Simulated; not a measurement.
Single-point calculation, with input and output: ZrSe₂

ZrSe₂ (slab, 6 atoms in the cell), computed with DFT PBE+D3(BJ), scalar-relativistic, plane waves, PAW, PAW set soft_1, no spin polarisation.

The structure derives from an entry of the Crystallography Open Database. Figures and captions count atoms from 1; the log counts them from 0 in places.

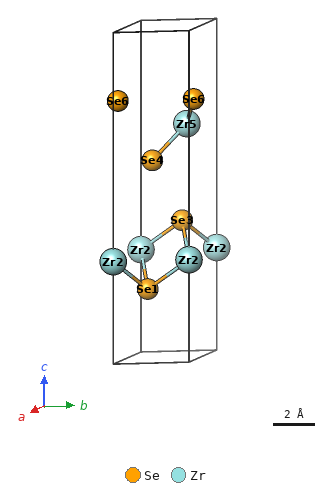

**Figure 1.** The input geometry (ball-and-stick view of the cell of the calculation, with the vacuum cut short, seen slightly off an axis; atoms are numbered from 1 in the order of the input). Near neighbours in the crystal (not all of them lie inside the picture): Se has 3 Zr at 2.69 Å; Zr has 6 Se at 2.69 Å.

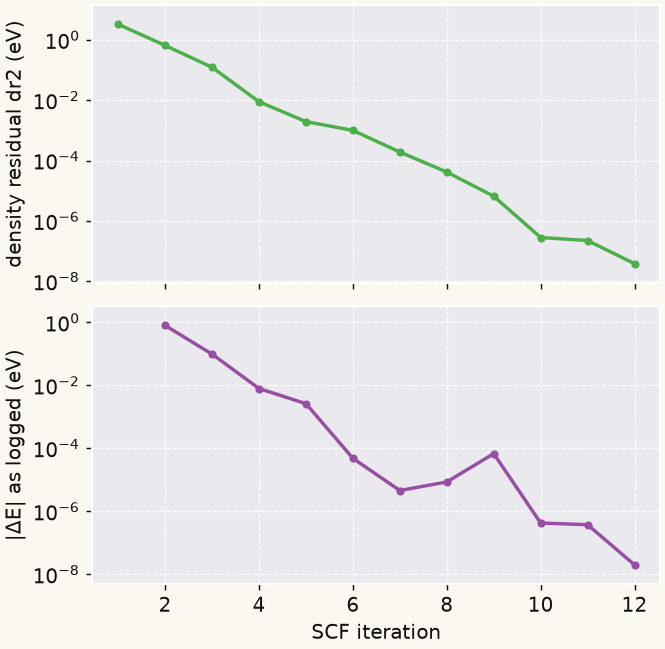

**Figure 2.** Convergence of the self-consistent field: density residual dr2 and size of the energy change against the SCF iteration. The residual falls at every step.

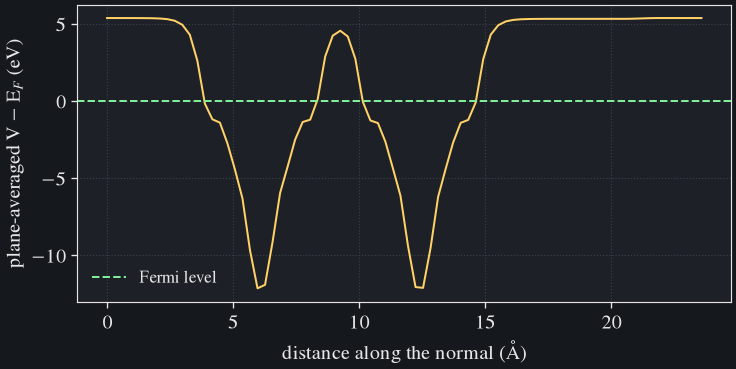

**Figure 3.** Plane average of the electrostatic potential energy of an electron across the cell, from the Fermi level. The vacuum level lies 5.31 eV above the Fermi level on the upper side and 5.36 eV on the lower.

These pictures come from the run below.

Input file:
```yaml
crystal:
  lattice:
    - [3.7546299495, 0.0, 0.0]
    - [-1.8773149748, 3.2516049181, 0.0]
    - [0.0, 0.0, 23.8752162617]
  atoms:
    - { symbol: Se, position: [0.6666666667, 0.3333333333, 0.1884799681] }
    - { symbol: Zr, position: [0.0, 0.0, 0.2552355547] }
    - { symbol: Se, position: [0.3333333333, 0.6666666667, 0.3219911412] }
    - { symbol: Se, position: [0.5, 1.3333333333, 0.4522517414] }
    - { symbol: Zr, position: [1.1666666667, 1.6666666667, 0.519007328] }
    - { symbol: Se, position: [0.8333333333, 1.0, 0.5857629145] }
basis:
  ecutwfc: 420
kpoints:
  mp_grid: { grid: [9, 9, 1] }
hamiltonian:
  xc: pbe
  pseudopotentials: { kind: paw, paw: { folder: soft_1 } }
  dispersion: d3bj
scf:
  occupations: { method: gaussian, width: 0.05 }
output:
  forces: true
  eigenvalues: true
efield:
  axis: 3
  dipole_correction: true
  ramp_width: 0.04
```

Run as:
```bash
dft run input.yaml --threads 1 --pin off --max-ram 3072MiB --backend cpu --events-out ev --progress --plain --runs-dir out
```

Log:
```
Engine: dft, x86_64-unknown-linux-gnu
Pseudopotentials: kind: paw
Pseudopotential: Se, paw, valence charge 16, recommended cutoff 420 eV (normal), [file]
Pseudopotential: Zr, paw, valence charge 12, recommended cutoff 420 eV (normal), [file]
Functional definition: PBE
  parameter kappa = 0.804
  parameter beta = 0.06672455060314922
  exchange = pbe_x(kappa = kappa, mu = beta*pi^2/3)
  correlation = pbe_c(beta = beta)
Crystal: 6 atoms, lattice volume = 291.482 Å³
Basis set: ecut = 420 eV, 5719 PW (Γ), exchange–correlation on 54×54×320 points (8 copies of the dense FFT grid, shifted against one another)
Bands: 53, of which v1, the nominal top of the filled ones, is band 44 counted from 1 (43 counted from 0)
Symmetry: 1 space group operations
Space group: P1 (ITA 1), of the structure as read, at distance tolerance 6.6e-5 Å
k-points: 41 of 81 (time reversal used)
Non-local potential: Se, projectors of the file, l = 0: 2, l = 1: 2, l = 2: 3, l = 3: 1
Non-local potential: Zr, projectors of the file, l = 0: 3, l = 1: 2, l = 2: 2, l = 3: 1
PAW form: soft (Blöchl's): semilocal exchange-correlation on the pseudo side does not see the compensation charge
PAW one-centre angular grid: Se, 590 points (default); XC on 64 Gauss nodes
PAW one-centre angular grid: Zr, 590 points (default); XC on 64 Gauss nodes
Initial density: superposition of atomic densities (neutral atoms: chi_scale 0, normalization atom)
Initial wavefunctions: pseudopotential atomic-orbital guess
Functional: x = pbe(κ = 0.804, μ = 0.2195149727645171), c = pbe(β = 0.06672455060314922)
SCF iter   1: F=—  HF=-30255.020481 eV  |F-HF|=—  |Δ(HF+E_count)|=         —  Δρ=2.73e-2  dr2=3.28e0  ethr=3.10e-3  p=0.000 e·Å  D=2.66e-6 V/Å  ΔV_dip=-0.00 eV  dr2_dipole=8.70e-5  V_vac-E_F(+/−)=6.54/6.54 eV  ⟨swp⟩=7.1  Hψ=8169  notcnv=0  defer=3
efield: sawtooth ramp at fractional position 0.8671 (placed from the atoms, in the widest stretch of the axis that holds none; the zero of the levels goes with the place), width 0.0400; the density the first Hamiltonian is built on has a dipole p = 0.000 e·Å; the dipole correction subtracts the counter field D = 2.66e-6 V/Å, which shifts the + side's vacuum level by -0.00 eV against the − side's; the planar-averaged density in the ramp window peaks in size at 1.0e-5 e/Å³
preconditioner: auto → Resta (q_TF=auto, 2.235 Å⁻¹)  ε∞=3.3  [insulator: Δε(μ)=0.882 eV  Ē_g=8.183 eV  σ=0.050 eV  W_gap=1.00  n_scr=70 (ndim 8)  ℏωp=12.3 eV  f_vac=0.470  D(μ)=0.00/eV (n_scr^D=0)  ε∞_Penn≈3.3  vacuum switching on, ρ_ref=4.9e-3 e/Å³]
SCF iter   2: F=—  HF=-30254.221684 eV  |F-HF|=—  |Δ(HF+E_count)|=   7.99e-1  Δρ=1.20e-2  dr2=6.51e-1  ethr=3.10e-3  p=0.003 e·Å  D=1.60e-3 V/Å  ΔV_dip=-0.04 eV  dr2_dipole=1.18e-6  V_vac-E_F(+/−)=6.16/6.20 eV  ⟨swp⟩=3.0  Hψ=3498  notcnv=0  defer=117
SCF iter   3: F=—  HF=-30254.123342 eV  |F-HF|=—  |Δ(HF+E_count)|=   9.83e-2  Δρ=6.16e-3  dr2=1.23e-1  ethr=7.40e-4  p=0.002 e·Å  D=1.30e-3 V/Å  ΔV_dip=-0.03 eV  dr2_dipole=3.62e-5  V_vac-E_F(+/−)=5.67/5.70 eV  ⟨swp⟩=2.1  Hψ=2933  notcnv=0  defer=117
SCF iter   4: F=—  HF=-30254.115414 eV  |F-HF|=—  |Δ(HF+E_count)|=   7.93e-3  Δρ=1.68e-3  dr2=8.87e-3  ethr=1.39e-4  p=0.004 e·Å  D=2.71e-3 V/Å  ΔV_dip=-0.06 eV  dr2_dipole=5.10e-5  V_vac-E_F(+/−)=5.45/5.52 eV  ⟨swp⟩=2.2  Hψ=2976  notcnv=0  defer=117
SCF iter   5: F=—  HF=-30254.118034 eV  |F-HF|=—  |Δ(HF+E_count)|=   2.62e-3  Δρ=4.17e-4  dr2=1.95e-3  ethr=1.01e-5  p=-0.000 e·Å  D=-3.99e-5 V/Å  ΔV_dip=0.00 eV  dr2_dipole=6.05e-4  V_vac-E_F(+/−)=5.36/5.36 eV  ⟨swp⟩=2.0  Hψ=2638  notcnv=0  defer=117
SCF iter   6: F=—  HF=-30254.118082 eV  |F-HF|=—  |Δ(HF+E_count)|=   4.83e-5  Δρ=2.64e-4  dr2=9.98e-4  ethr=2.21e-6  p=0.006 e·Å  D=3.95e-3 V/Å  ΔV_dip=-0.09 eV  dr2_dipole=4.07e-4  V_vac-E_F(+/−)=5.32/5.41 eV  ⟨swp⟩=2.1  Hψ=2618  notcnv=0  defer=117
SCF iter   7: F=—  HF=-30254.118077 eV  |F-HF|=—  |Δ(HF+E_count)|=   4.57e-6  Δρ=1.07e-4  dr2=1.91e-4  ethr=1.13e-6  p=0.004 e·Å  D=2.62e-3 V/Å  ΔV_dip=-0.06 eV  dr2_dipole=2.18e-5  V_vac-E_F(+/−)=5.32/5.39 eV  ⟨swp⟩=2.0  Hψ=2564  notcnv=0  defer=117
SCF iter   8: F=—  HF=-30254.118069 eV  |F-HF|=—  |Δ(HF+E_count)|=   8.56e-6  Δρ=6.15e-5  dr2=4.15e-5  ethr=2.17e-7  p=0.004 e·Å  D=2.44e-3 V/Å  ΔV_dip=-0.06 eV  dr2_dipole=9.41e-6  V_vac-E_F(+/−)=5.31/5.37 eV  ⟨swp⟩=2.0  Hψ=2589  notcnv=0  defer=117
SCF iter   9: F=—  HF=-30254.118137 eV  |F-HF|=—  |Δ(HF+E_count)|=   6.79e-5  Δρ=2.79e-5  dr2=6.55e-6  ethr=4.71e-8  p=0.004 e·Å  D=2.18e-3 V/Å  ΔV_dip=-0.05 eV  dr2_dipole=5.52e-8  V_vac-E_F(+/−)=5.31/5.37 eV  ⟨swp⟩=2.0  Hψ=2626  notcnv=0  defer=117
SCF iter  10: F=—  HF=-30254.118136 eV  |F-HF|=—  |Δ(HF+E_count)|=   4.24e-7  Δρ=9.87e-6  dr2=2.81e-7  ethr=7.44e-9  p=0.003 e·Å  D=2.17e-3 V/Å  ΔV_dip=-0.05 eV  dr2_dipole=1.41e-8  V_vac-E_F(+/−)=5.31/5.36 eV  ⟨swp⟩=2.0  Hψ=2598  notcnv=0  defer=117
SCF iter  11: F=—  HF=-30254.118137 eV  |F-HF|=—  |Δ(HF+E_count)|=   3.75e-7  Δρ=4.58e-6  dr2=2.23e-7  ethr=1.14e-10  p=0.003 e·Å  D=2.15e-3 V/Å  ΔV_dip=-0.05 eV  dr2_dipole=2.84e-9  V_vac-E_F(+/−)=5.31/5.36 eV  ⟨swp⟩=13.4  Hψ=10436  notcnv=0
SCF iter  12: F=-30254.118137 eV  HF=-30254.118137 eV  |F-HF|=1.48e-8  |Δ(HF+E_count)|=   1.99e-8  Δρ=2.30e-6  dr2=3.82e-8  ethr=1.14e-10  p=0.003 e·Å  D=2.16e-3 V/Å  ΔV_dip=-0.05 eV  dr2_dipole=9.04e-13  V_vac-E_F(+/−)=5.31/5.36 eV  ⟨swp⟩=3.0  Hψ=8442  notcnv=0
SCF 1 converged in 12 iterations: F = -30254.118137 eV  dr2 = 3.82e-8
  greatest PAW one-centre occupation: 1.000 electrons in one spin orbital (limit 2), on the Se atom at site 3 (counted from 0), in its partial waves of l = 2
SCF converged after 12 iterations
Free energy (F): -30254.118137 eV
Harris-Foulkes:  -30254.118137 eV  (|F-HF|=1.48e-8)
Internal energy: -30254.118136 eV  (E = F + TS)
E sigma→0 (E₀):  -30254.118136 eV
Entropy (-TS):   -0.000000 eV (-0.000 meV/atom)
Fermi energy:    2.069462 eV
Dipole field:    D = 0.002159 V/Å  (p = 0.003478 e·Å, saw-weighted, corrected)
Work function:   Φ+ = 5.3121 eV   Φ− = 5.3636 eV
Levels:          The Fermi level and band energies are counted from a zero that moves with the ramp; work functions are not
--- Per-component energies (eV) ---
  E_band       = -2395.149626
  E_kinetic    = 1074.869065
  E_local      = -69284.683738  (includes V_loc(G=0)·N_el)
  E_nonlocal   = -1272.312559
  E_hartree    = 34377.948633
  E_xc         = -651.923771
  E_vxc        = -729.666382  (∫ρ·V_xc dr)
  E_paw        = -14446.614149  (= ΣΔE_a)
  E_vpaw       = -939.245940  (= ΣTr[D̂ρ^β])
  E_aug_tail   = -0.001565  (compensation charges beyond the density's cutoff)
  E_efield     = 0.000004  (sawtooth field / dipole correction)
  E_vefield    = 0.000008  (∫n·V_field dr)
  E_ewald      = 19950.558182
  E_disp       = -1.958237  (pairwise vdW)
  E_smearing   = -0.000000  (= −TS)
  E_closure    = -0.000000  (closes the sum)
  Σ components = -30254.118137   (vs F -30254.118137, Δ=0.00e0)
--- Forces (eV/Å), atoms counted from 1 ---
  atom   1  Se    -0.00413510     0.00412188     0.00427926
  atom   2  Zr    -0.00631231     0.00012595     0.04122753
  atom   3  Se    -0.02438775     0.01688623    -0.01650251
  atom   4  Se     0.03027330    -0.01622761     0.01115933
  atom   5  Zr    -0.00361896    -0.00158215    -0.03082054
  atom   6  Se     0.00818110    -0.00332414    -0.00933127
  max |Σ_I F_I| component: 1.18e-5 eV/Å
--- Band table (eV; the first three rows and the last of 41) ---
  k-point 0: bands = ["-47.5857", "-47.5381", "-45.0548", "-45.0537", "-45.0498", "-45.0456", "-45.0439", "-45.0165", "-45.0138", "-45.0131", "-45.0128", "-45.0106", "-45.0071", "-45.0065", "-45.0060", "-45.0057", "-45.0051", "-44.9627", "-44.9625", "-44.9561", "-44.9557", "-44.9552", "-25.6316", "-25.5849", "-25.5169", "-25.5154", "-25.4695", "-25.4672", "-11.2730", "-11.1159", "-10.3919", "-10.2025", "-2.6309", "-2.0458", "-0.6725", "-0.6626", "-0.6172", "-0.6103", "0.1805", "1.2014", "1.7839", "1.8339", "1.8810", "1.9256", "2.9518", "2.9531", "2.9992", "2.9999", "3.4205", "3.6752", "6.2200", "6.3064", "6.3581"]
  k-point 1: bands = ["-47.5843", "-47.5368", "-45.0547", "-45.0537", "-45.0498", "-45.0455", "-45.0439", "-45.0165", "-45.0138", "-45.0131", "-45.0127", "-45.0106", "-45.0071", "-45.0065", "-45.0060", "-45.0057", "-45.0050", "-44.9626", "-44.9624", "-44.9561", "-44.9557", "-44.9552", "-25.6260", "-25.5792", "-25.5395", "-25.5218", "-25.4927", "-25.4731", "-11.1622", "-11.0065", "-10.3782", "-10.2010", "-2.4757", "-1.9100", "-1.0758", "-0.8984", "-0.6079", "-0.5592", "0.5986", "0.8500", "0.9815", "1.3615", "1.4299", "1.4979", "2.9960", "3.0431", "3.3953", "3.4421", "3.6775", "4.0011", "5.6797", "5.7953", "6.2114"]
  k-point 2: bands = ["-47.5810", "-47.5334", "-45.0543", "-45.0537", "-45.0497", "-45.0453", "-45.0439", "-45.0163", "-45.0135", "-45.0130", "-45.0124", "-45.0105", "-45.0070", "-45.0065", "-45.0059", "-45.0056", "-45.0049", "-44.9625", "-44.9621", "-44.9560", "-44.9557", "-44.9550", "-25.6129", "-25.5980", "-25.5658", "-25.5515", "-25.5348", "-25.4860", "-10.8714", "-10.7219", "-10.3360", "-10.1926", "-2.1125", "-1.6741", "-1.4913", "-1.2193", "-0.5196", "-0.4958", "-0.4611", "-0.3974", "0.8559", "0.9537", "0.9986", "1.2782", "2.7146", "2.7802", "3.9650", "4.0141", "4.0971", "4.3944", "5.3845", "5.7806", "6.1756"]
  k-point 40: bands = ["-47.5752", "-47.5276", "-45.0546", "-45.0530", "-45.0495", "-45.0451", "-45.0436", "-45.0162", "-45.0131", "-45.0128", "-45.0117", "-45.0103", "-45.0067", "-45.0065", "-45.0057", "-45.0053", "-45.0047", "-44.9624", "-44.9614", "-44.9560", "-44.9555", "-44.9548", "-25.6888", "-25.6414", "-25.5867", "-25.5679", "-25.5402", "-25.5194", "-10.4316", "-10.2915", "-10.1519", "-10.0513", "-2.3660", "-2.2254", "-1.7142", "-1.4435", "-0.9935", "-0.6906", "-0.6206", "-0.3994", "0.1202", "0.2377", "0.3154", "0.6299", "2.7404", "2.8775", "4.2014", "4.3097", "4.7587", "4.8159", "5.9597", "6.0205", "6.7484"]
```

Summary:

```json
{"quantity": "outcome", "value": "converged"}
{"quantity": "electrons treated", "value": "88"}
{"quantity": "free energy", "value": "−30254.1181 eV"}
{"quantity": "work function, top face", "value": "5.31 eV"}
{"quantity": "work function, bottom face", "value": "5.36 eV"}
{"quantity": "Fermi energy", "value": "2.069 eV"}
{"quantity": "gap on the k-point mesh", "value": "0.30 eV"}
{"quantity": "work function (upper face)", "value": "5.31 eV"}
{"quantity": "largest force (length of the vector)", "value": "0.042 eV/Å"}
{"quantity": "hardware", "value": "1 thread of Intel Xeon @ 2.50GHz (Skylake/Cascade Lake), 32 GiB of memory available, shared host"}
{"quantity": "wall time", "value": "69 s"}
{"quantity": "peak memory", "value": "0.78 GiB"}
```
